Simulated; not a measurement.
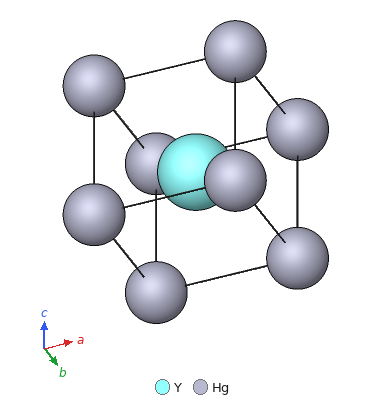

Drawn in the spheres-only manner and seen from a general direction. Lines trace the edges of the conventional unit cell.

YHg, space group Pm-3m (No. 221), a = 3.67 Å, b = 3.67 Å, c = 3.67 Å, α = 90.00°, β = 90.00°, γ = 90.00°.

Computational set-up: DFT PBEsol, scalar-relativistic, plane waves, PAW, an energy cutoff of 420 eV, a 12×12×12 mesh of k-points, Gaussian smearing of 0.1 eV, no spin polarisation.

### What does the calculation say: metal or gapped?

A metal: bands cross the Fermi level.

### Would the cell expand or shrink if it could?

The computed pressure is 0.0 GPa, close to zero.

Its origin is a structure as deposited in the Crystallography Open Database. Earlier steps of the study, as a rule a relaxation of our own, may have changed the cell and positions, so they can lie some per cent off the listed ones. The program was used for an electronic-structure calculation on it.

Run time: the PBEsol single point behind this (2 atoms in its input) took 24 s on one thread of Arm Neoverse V1, with a peak memory of 0.4 GiB. The host was shared, so the time is rough. The program was a development build.
